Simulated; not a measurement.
## Run report: TiSi2, geometry relaxation

TiSi2 (6 atoms in the cell), computed with DFT PBE, scalar-relativistic, plane waves, PAW, no spin polarisation.

The structure derives from an entry of the Crystallography Open Database. It belongs to a series of runs on one base structure; here: strain along c alone, the other axes held, atoms relaxed: +3.0 %. Figures and captions count atoms from 1; the log counts them from 0 in places.

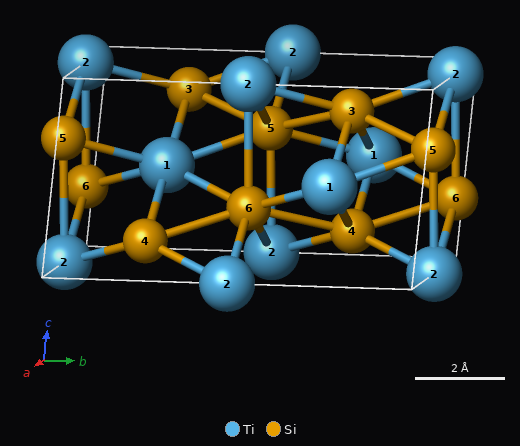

*The structure as given in the input (ball-and-stick view of the cell 2 times as large as that of the calculation, set on its symmetry axes, seen slightly off an axis; atoms are numbered from 1 in the order of the input). An atom can appear more than once, as a periodic image.*

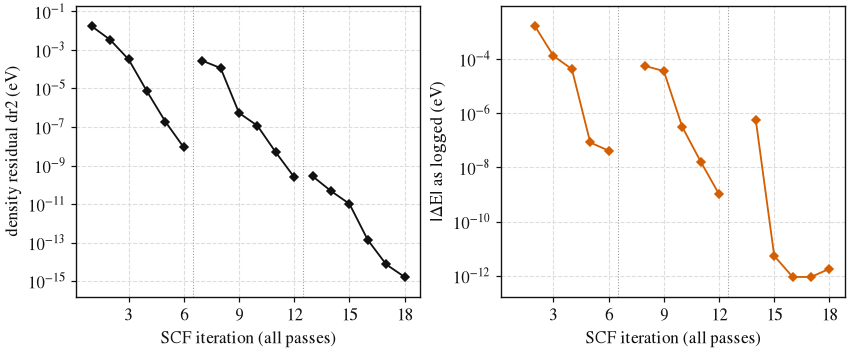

*Convergence of the self-consistent field: density residual dr2 and size of the energy change against the SCF iteration. The dotted lines part the SCF passes of the relaxation: geometry steps, rejected trials and re-solves on a re-selected basis.*

The passes take 6, 6 and 6 iterations.

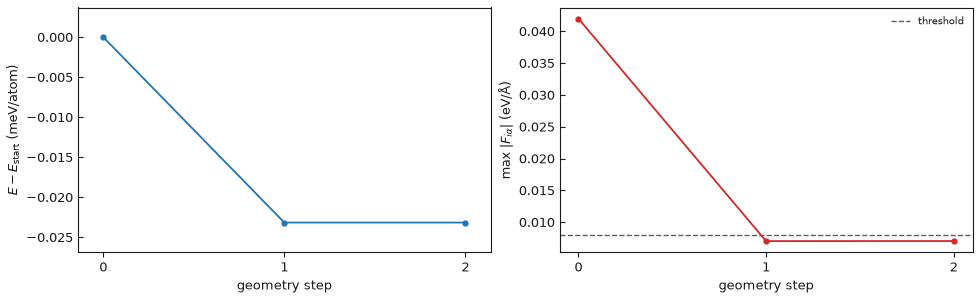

*Progress of the relaxation, step by step (the first geometry is step 0 here and step 1 in the log).*

No atom moves by more than 0.005 Å. The cell stays as it was. The space group stays C2/c (No. 15). The energy falls by next to nothing (0.0 meV per atom) in 2 geometry steps. The largest force component goes from 0.042 to 0.007 eV/Å. (Atoms are counted from 1 in the order of the input.)

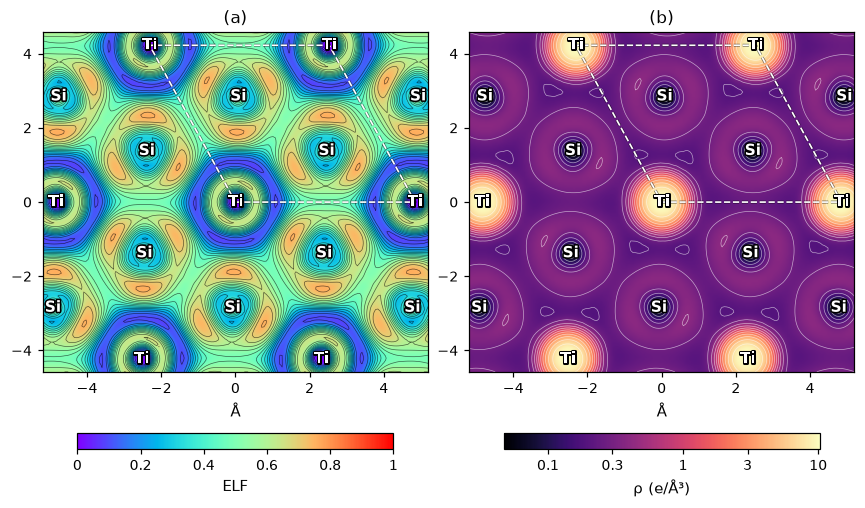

*(a) ELF; (b) valence electron density on the (010) plane of the conventional cell.*

Ti–Si (2.76 Å): ρ is about 0.26 e/Å³ halfway; the ELF is about 0.40 at the midpoint. Ti–Si (2.82 Å): ρ is about 0.24 e/Å³ halfway; the ELF is about 0.40 at the midpoint. Away from the nuclei the density in this plane falls to 0.19 e/Å³ at its lowest. The strong features right at Ti lie inside the PAW spheres (semicore, d or f shells) and say nothing about bonding. In a PAW calculation such maps are meaningful between the atoms, not at the nuclei.

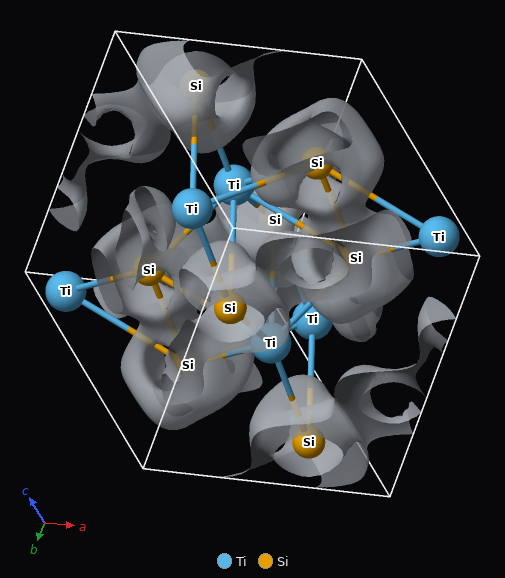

*Isosurface of the electron localisation function at 0.65 (grey), seen at an oblique angle. Core shells and regions of very low density are left out. Sticks mark near contacts. The outline is the cell set on symmetry axes.*

Values along some short contacts: Ti–Si (2.56 Å): the ELF is about 0.40 at the midpoint.

The input and output of the run follow.

Input file:
```yaml
crystal:
  lattice:
    - [0.0539010461, 4.2279027326, 4.279597606]
    - [2.4220839322, 0.0313338268, 4.279597606]
    - [2.4759849783, 4.2592365593, 0.0]
  atoms:
    - { symbol: Ti, position: [0.7509126657, 0.7509126657, 0.7490873343] }
    - { symbol: Ti, position: [0.4990873343, 0.4990873343, 0.5009126657] }
    - { symbol: Si, position: [0.0863891288, 0.4134526633, 0.087360638] }
    - { symbol: Si, position: [0.4134526633, 0.0863891288, 0.4127975699] }
    - { symbol: Si, position: [0.1636108712, 0.8365473367, 0.162639362] }
    - { symbol: Si, position: [0.8365473367, 0.1636108712, 0.8372024301] }
basis:
  ecutwfc: 420
kpoints:
  mp_grid: { grid: [10, 10, 10] }
hamiltonian:
  xc: pbe
scf:
  occupations: { method: gaussian, width: 0.1 }
output:
  forces: true
  stress: true
  eigenvalues: true
  write_density: true
  write_potential: true
  elf: true
  volumetric_format: npy
relax:
  adjacent_minimum: "off"
  f_tol: 0.008
  max_steps: 40
```

Launch command:
```bash
dft run input.yaml --threads 1 --pin off --max-ram 2560MiB --backend cpu --events-out ev --progress --plain --runs-dir out
```

Output:
```
Warning: output.stress: scf.convergence.dr2_threshold = 6.4e-8 eV (the default of a walk held to its f_tol) is looser than the 6e-10 eV advised for a printed stress (1e-10 eV for each atom of the cell: 6). What an SCF threshold leaves in a stress goes as its square root, and in the free energy as the threshold itself, and one threshold admits the most on a small cell: of the crystals measured, under no hybrid functional and no lock of the moments, on runs that ended without the residual-converged pass, on stresses that held no estimate of that error, the worst erred by over 100 MPa in a component at 1e-7 eV an atom and by under 5 at 1e-10. Every solve of this run answers to scf.convergence.dr2_threshold, and the tensor of one is reported: a single SCF on the reported geometry and on this run's grids (its basis.xc_grid and basis.ecutrho_ratio typed), with scf.convergence.dr2_threshold at 6e-10 eV or tighter, prints it and tightens no other solve. Else set scf.convergence.dr2_threshold to 6e-10 eV or tighter. The threshold is an SCF's pass mark: one that does not reach it within its budget of iterations ends unconverged, or closes short of it on a stop that the run arms, and scf.convergence.dr2_threshold's page says what that costs each kind of run
Engine: dft, aarch64-unknown-linux-gnu
Pseudopotentials: kind: paw
Pseudopotential: Ti, paw, valence charge 12, recommended cutoff 420 eV (normal), Ti.paw
Pseudopotential: Si, paw, valence charge 4, recommended cutoff 420 eV (normal), Si.paw
Functional definition: PBE
  parameter kappa = 0.804
  parameter beta = 0.06672455060314922
  exchange = pbe_x(kappa = kappa, mu = beta*pi^2/3)
  correlation = pbe_c(beta = beta)
Crystal: 6 atoms, lattice volume = 87.635 Å³
Basis set: ecut = 420 eV, 1687 PW (Γ), exchange–correlation on 90×72×72 points (8 copies of the dense FFT grid, shifted against one another)
Bands: 26, of which v1, the nominal top of the filled ones, is band 20 counted from 1 (19 counted from 0)
Symmetry: 4 space group operations
Space group: C2/c (ITA 15), of the structure as read, at distance tolerance 4.4e-5 Å
k-points: 282 of 1000
Non-local potential: Ti, projectors of the file, l = 0: 3, l = 1: 2, l = 2: 3, l = 3: 1
Non-local potential: Si, projectors of the file, l = 0: 2, l = 1: 2, l = 2: 2
PAW form: soft (Blöchl's): semilocal exchange-correlation on the pseudo side does not see the compensation charge
PAW one-centre angular grid: Ti, 590 points (default); XC on 64 Gauss nodes
PAW one-centre angular grid: Si, 110 points (default); XC on 64 Gauss nodes
Initial density: superposition of atomic densities (neutral atoms: chi_scale 0, normalization atom), corrected by the library's trained network
Initial wavefunctions: pseudopotential atomic-orbital guess
Functional: x = pbe(κ = 0.804, μ = 0.2195149727645171), c = pbe(β = 0.06672455060314922)
SCF iter   1: F=—  HF=-7545.868098 eV  |F-HF|=—  |Δ(HF+E_count)|=         —  Δρ=3.84e-3  dr2=1.68e-2  ethr=1.77e-3  ⟨swp⟩=6.0  Hψ=36173  notcnv=0
preconditioner: auto → Kerker (q_TF=auto, 2.394 Å⁻¹)  [metal: Δε(μ)=0.004 eV  Ē_g=6.176 eV  σ=0.100 eV  W_gap=0.02  n_scr=16 (ndim 8)  ℏωp=19.4 eV  f_vac=0.000  D(μ)=2.15/eV (n_scr^D=16)]
SCF iter   2: F=—  HF=-7545.866484 eV  |F-HF|=—  |Δ(HF+E_count)|=   1.61e-3  Δρ=1.85e-3  dr2=3.34e-3  ethr=4.19e-5  ⟨swp⟩=1.2  Hψ=9637  notcnv=0
SCF iter   3: F=—  HF=-7545.866354 eV  |F-HF|=—  |Δ(HF+E_count)|=   1.30e-4  Δρ=5.43e-4  dr2=3.22e-4  ethr=8.35e-6  ⟨swp⟩=2.6  Hψ=10074  notcnv=0
SCF iter   4: F=—  HF=-7545.866311 eV  |F-HF|=—  |Δ(HF+E_count)|=   4.27e-5  Δρ=9.07e-5  dr2=7.03e-6  ethr=8.05e-7  ⟨swp⟩=2.0  Hψ=9824  notcnv=0
iter 5 did not close the SCF: its close was put off for the readings that it lacked (scf_convergence_deferred on its scf_iter line)
SCF iter   5: F=-7545.866311 eV  HF=-7545.866311 eV  |F-HF|=2.03e-8  |Δ(HF+E_count)|=   8.32e-8  Δρ=1.81e-5  dr2=1.89e-7  ethr=1.76e-8  ⟨swp⟩=2.0  Hψ=10007  notcnv=0
SCF iter   6: F=-7545.866311 eV  HF=-7545.866311 eV  |F-HF|=5.99e-9  |Δ(HF+E_count)|=   4.15e-8  Δρ=2.93e-6  dr2=8.72e-9  ethr=4.72e-10  ⟨swp⟩=9.9  Hψ=47356  notcnv=0
SCF 1 converged in 6 iterations: F = -7545.866311 eV  dr2 = 8.72e-9
  greatest PAW one-centre occupation: 0.999 electrons in one spin orbital (limit 2), on the Ti atom at site 1 (counted from 0), in its partial waves of l = 0
relax step   1: F+E_penalty+E_count = -7545.86631140 eV  Δ(F+E_penalty+E_count) = +0.000e0 eV  max|allowed force component| = 4.200e-2 eV/Å  Δτ_max = 0.0000 Å  (6 SCF iters, dr2 threshold 1.60e-6 eV, accepted)
Initial density: handed on by an earlier stage of this run
Initial wavefunctions: those handed on with the density
iter 1 solved again at ethr=6.89e-7 eV; its pass at ethr=3.10e-3 eV (dr2=2.76e-4 eV) is discarded
SCF iter   1: F=—  HF=-7545.866541 eV  |F-HF|=—  |Δ(HF+E_count)|=         —  Δρ=3.82e-4  dr2=2.77e-4  ethr=6.89e-7  ⟨swp⟩=1.0  Hψ=21432  notcnv=0
preconditioner: auto → Kerker (q_TF=auto, 2.394 Å⁻¹)  [metal: Δε(μ)=0.002 eV  Ē_g=6.197 eV  σ=0.100 eV  W_gap=0.01  n_scr=16 (ndim 8)  ℏωp=19.4 eV  f_vac=0.000  D(μ)=2.16/eV (n_scr^D=16)]
SCF iter   2: F=—  HF=-7545.866486 eV  |F-HF|=—  |Δ(HF+E_count)|=   5.49e-5  Δρ=2.25e-4  dr2=1.15e-4  ethr=6.89e-7  ⟨swp⟩=1.0  Hψ=6955  notcnv=0
SCF iter   3: F=—  HF=-7545.866450 eV  |F-HF|=—  |Δ(HF+E_count)|=   3.60e-5  Δρ=2.92e-5  dr2=5.39e-7  ethr=2.88e-7  ⟨swp⟩=2.0  Hψ=10061  notcnv=0
SCF iter   4: F=—  HF=-7545.866450 eV  |F-HF|=—  |Δ(HF+E_count)|=   3.13e-7  Δρ=1.18e-5  dr2=1.17e-7  ethr=1.35e-9  ⟨swp⟩=2.4  Hψ=11052  notcnv=0
iter 5 did not close the SCF: its close was put off for the readings that it lacked (scf_convergence_deferred on its scf_iter line)
SCF iter   5: F=-7545.866450 eV  HF=-7545.866450 eV  |F-HF|=4.01e-9  |Δ(HF+E_count)|=   1.65e-8  Δρ=1.92e-6  dr2=4.86e-9  ethr=2.92e-10  ⟨swp⟩=2.7  Hψ=10299  notcnv=0
SCF iter   6: F=-7545.866450 eV  HF=-7545.866450 eV  |F-HF|=1.76e-10  |Δ(HF+E_count)|=   1.03e-9  Δρ=5.36e-7  dr2=2.51e-10  ethr=1.21e-11  ⟨swp⟩=7.9  Hψ=40256  notcnv=0
SCF 2 converged in 6 iterations: F = -7545.866450 eV  dr2 = 2.51e-10
relax step   2: F+E_penalty+E_count = -7545.86645000 eV  Δ(F+E_penalty+E_count) = -1.386e-4 eV  max|allowed force component| = 7.026e-3 eV/Å  Δτ_max = 0.0036 Å  (6 SCF iters, dr2 threshold 1.10e-7 eV, accepted)
iter 1 solved again at ethr=1.00e-12 eV; its pass at ethr=3.10e-3 eV (dr2=2.79e-10 eV) is discarded
SCF iter   1: F=—  HF=-7545.866451 eV  |F-HF|=—  |Δ(HF+E_count)|=         —  Δρ=5.55e-7  dr2=2.80e-10  ethr=1.00e-12  ⟨swp⟩=2.7  Hψ=27003  notcnv=0
iter 2 did not close the SCF: its close was put off for the readings that it lacked (scf_convergence_deferred on its scf_iter line)
SCF iter   2: F=-7545.866450 eV  HF=-7545.866450 eV  |F-HF|=1.64e-11  |Δ(HF+E_count)|=   5.48e-7  Δρ=2.33e-7  dr2=4.79e-11  ethr=1.00e-12  ⟨swp⟩=2.0  Hψ=10361  notcnv=0
iter 3 did not close the SCF: its close was put off for the readings that it lacked (scf_convergence_deferred on its scf_iter line)
SCF iter   3: F=-7545.866450 eV  HF=-7545.866450 eV  |F-HF|=3.64e-12  |Δ(HF+E_count)|=  5.46e-12  Δρ=9.59e-8  dr2=1.04e-11  ethr=1.00e-12  ⟨swp⟩=1.0  Hψ=6955  notcnv=0
iter 4 did not close the SCF: its close was put off for the readings that it lacked (scf_convergence_deferred on its scf_iter line)
SCF iter   4: F=-7545.866450 eV  HF=-7545.866450 eV  |F-HF|=2.73e-12  |Δ(HF+E_count)|=  9.09e-13  Δρ=1.30e-8  dr2=1.38e-13  ethr=1.00e-12  ⟨swp⟩=1.0  Hψ=6955  notcnv=0
iter 5 did not close the SCF: its close was put off for the readings that it lacked (scf_convergence_deferred on its scf_iter line)
SCF iter   5: F=-7545.866450 eV  HF=-7545.866450 eV  |F-HF|=0.00e0  |Δ(HF+E_count)|=  9.09e-13  Δρ=3.53e-9  dr2=7.46e-15  ethr=1.00e-12  ⟨swp⟩=1.0  Hψ=6955  notcnv=0
SCF iter   6: F=-7545.866450 eV  HF=-7545.866450 eV  |F-HF|=1.82e-12  |Δ(HF+E_count)|=  1.82e-12  Δρ=1.20e-9  dr2=1.67e-15  ethr=1.00e-12  ⟨swp⟩=2.1  Hψ=20543  notcnv=0
SCF 3 converged in 6 iterations: F = -7545.866450 eV  dr2 = 1.67e-15
relax step   3: F+E_penalty+E_count = -7545.86645000 eV  Δ(F+E_penalty+E_count) = -1.583e-10 eV  max|allowed force component| = 7.035e-3 eV/Å  Δτ_max = 0.0000 Å  (6 SCF iters, accepted)
SCF converged after 6 iterations
Free energy (F): -7545.866450 eV
Harris-Foulkes:  -7545.866450 eV  (|F-HF|=1.82e-12)
Internal energy: -7545.855663 eV  (E = F + TS)
E sigma→0 (E₀):  -7545.861056 eV
Entropy (-TS):   -0.010787 eV (-1.798 meV/atom)
Fermi energy:    11.991992 eV
--- Per-component energies (eV) ---
  E_band       = -238.889708
  E_kinetic    = 713.989823
  E_local      = -2074.886098  (includes V_loc(G=0)·N_el)
  E_nonlocal   = 116.497740
  E_hartree    = 897.743408
  E_xc         = -421.374436
  E_vxc        = -438.686271  (∫ρ·V_xc dr)
  E_paw        = -4145.602421  (= ΣΔE_a)
  E_vpaw       = -351.291990  (= ΣTr[D̂ρ^β])
  E_aug_tail   = 0.000272  (compensation charges beyond the density's cutoff)
  E_ewald      = -2632.223950
  E_smearing   = -0.010787  (= −TS)
  E_closure    = -0.000000  (closes the sum)
  Σ components = -7545.866450   (vs F -7545.866450, Δ=0.00e0)
--- Forces (eV/Å), atoms counted from 1 ---
  atom   1  Ti     0.00000000    -0.00000000    -0.00703512
  atom   2  Ti     0.00000000     0.00000000     0.00703512
  atom   3  Si     0.00337060     0.00318619     0.00653789
  atom   4  Si    -0.00337060    -0.00318619     0.00653789
  atom   5  Si    -0.00337060    -0.00318619    -0.00653789
  atom   6  Si     0.00337060     0.00318619    -0.00653789
  max |Σ_I F_I| component: 0.00e0 eV/Å
--- Stress (GPa, compression-positive) ---
       -2.610412      -2.720503       0.000000
       -2.720503      -6.416984       0.000000
        0.000000       0.000000      -0.982807
  P = ⅓ Tr σ = -3.3367 GPa (-33.367 kbar)
--- Band table (eV; the first three rows and the last of 282) ---
  k-point 0: bands = ["-44.3676", "-44.3442", "-20.7414", "-20.7144", "-20.6552", "-20.6511", "-20.6250", "-20.6095", "-0.3111", "5.4598", "6.0755", "6.8268", "7.1953", "8.1988", "8.3920", "9.6372", "9.8792", "9.8943", "10.2496", "10.6116", "11.0874", "13.9942", "15.0025", "15.0458", "15.1803", "15.3505"]
  k-point 1: bands = ["-44.3672", "-44.3446", "-20.7407", "-20.7146", "-20.6584", "-20.6494", "-20.6244", "-20.6103", "-0.2118", "5.3152", "5.7287", "6.6457", "7.4446", "8.2506", "8.5429", "9.5397", "9.7998", "9.8806", "10.6231", "10.6864", "11.0629", "13.8902", "14.8578", "14.9605", "15.1703", "15.2141"]
  k-point 2: bands = ["-44.3661", "-44.3457", "-20.7392", "-20.7145", "-20.6651", "-20.6467", "-20.6230", "-20.6121", "0.0803", "4.9461", "5.0273", "6.5108", "7.4584", "8.2125", "8.9988", "9.1924", "10.1003", "10.2572", "10.8553", "10.8705", "11.2967", "13.5895", "14.5777", "14.7684", "14.8859", "14.9395"]
  k-point 281: bands = ["-44.3574", "-44.3542", "-20.7176", "-20.7069", "-20.6712", "-20.6607", "-20.6354", "-20.6142", "1.5718", "1.6206", "6.7682", "7.0304", "7.2656", "7.2731", "9.1419", "9.1675", "10.2899", "10.4805", "11.0497", "11.1405", "12.8304", "12.8406", "14.9240", "15.1073", "15.1301", "15.3109"]
--- Relaxed structure (3 steps of the walk, 3 accepted, 0 SCFs on fresh bases) ---
  F+E_penalty+E_count = -7545.86645000 eV   max|allowed force component| = 7.035e-3 eV/Å
  atoms:
    - { symbol: Ti, position: [0.7513334045551651, 0.7513334045551647, 0.748666595444835] }
    - { symbol: Ti, position: [0.49866659544483516, 0.4986665954448351, 0.5013334045551647] }
    - { symbol: Si, position: [0.08623528297708746, 0.41358378321300404, 0.08762480295782754] }
    - { symbol: Si, position: [0.41358378321300404, 0.08623528297708746, 0.4125561308520809] }
    - { symbol: Si, position: [0.1637647170229124, 0.8364162167869961, 0.16237519704217263] }
    - { symbol: Si, position: [0.836416216786996, 0.1637647170229124, 0.837443869147919] }
```

Trajectory as extended XYZ (Å, eV, eV/Å), 3 frames, from step=1 to step=3:
```
6
Lattice="0.0539 4.2279 4.2796 2.4221 0.0313 4.2796 2.4760 4.2592 0.0000" Properties=species:S:1:pos:R:3:forces:R:3 step=1 energy=-7545.86631
Ti    3.7140    6.3889    6.4272    0.0000   0.0000   0.0420
Ti    2.4760    4.2592    4.2718    0.0000   0.0000  -0.0420
Si    1.2224    0.7503    2.1391    0.0022   0.0049   0.0230
Si    1.2536    3.5089    2.1391   -0.0022  -0.0049   0.0230
Si    2.4377    1.4107    4.2803   -0.0022  -0.0049  -0.0230
Si    2.5143    7.1078    4.2803    0.0022   0.0049  -0.0230
6
Lattice="0.0539 4.2279 4.2796 2.4221 0.0313 4.2796 2.4760 4.2592 0.0000" Properties=species:S:1:pos:R:3:forces:R:3 step=2 energy=-7545.86645
Ti    3.7140    6.3889    6.4308    0.0000   0.0000  -0.0070
Ti    2.4760    4.2592    4.2682    0.0000   0.0000   0.0070
Si    1.2233    0.7508    2.1390    0.0034   0.0032   0.0065
Si    1.2526    3.5085    2.1390   -0.0034  -0.0032   0.0065
Si    2.4367    1.4102    4.2804   -0.0034  -0.0032  -0.0065
Si    2.5152    7.1083    4.2804    0.0034   0.0032  -0.0065
6
Lattice="0.0539 4.2279 4.2796 2.4221 0.0313 4.2796 2.4760 4.2592 0.0000" Properties=species:S:1:pos:R:3:forces:R:3 step=3 energy=-7545.86645
Ti    3.7140    6.3889    6.4308    0.0000   0.0000  -0.0070
Ti    2.4760    4.2592    4.2682    0.0000   0.0000   0.0070
Si    1.2233    0.7508    2.1390    0.0034   0.0032   0.0065
Si    1.2526    3.5085    2.1390   -0.0034  -0.0032   0.0065
Si    2.4367    1.4102    4.2804   -0.0034  -0.0032  -0.0065
Si    2.5152    7.1083    4.2804    0.0034   0.0032  -0.0065
```

Key numbers:

| quantity | value |
| --- | --- |
| outcome | converged |
| space group (tolerance 0.01 Å) | C2/c (15) |
| electrons treated | 40 |
| free energy | −7545.8665 eV |
| Fermi energy | 11.992 eV |
| gap on the k-point mesh | none (metallic) |
| pressure | −3.34 GPa |
| final volume | 87.63 Å³ |
| largest force (length of the vector) at the end | 0.008 eV/Å |
| final cell | a = 6.016 Å, b = 4.918 Å, c = 4.927 Å, α = 75.34°, β = 52.26°, γ = 51.10° |
| hardware | 1 thread of Arm Neoverse V1, 24 GiB of memory available, shared host |
| wall time | 2.3 min |
| peak memory | 0.71 GiB |

Remarks:

The program warns: the SCF threshold is looser than advised for the printed stress.
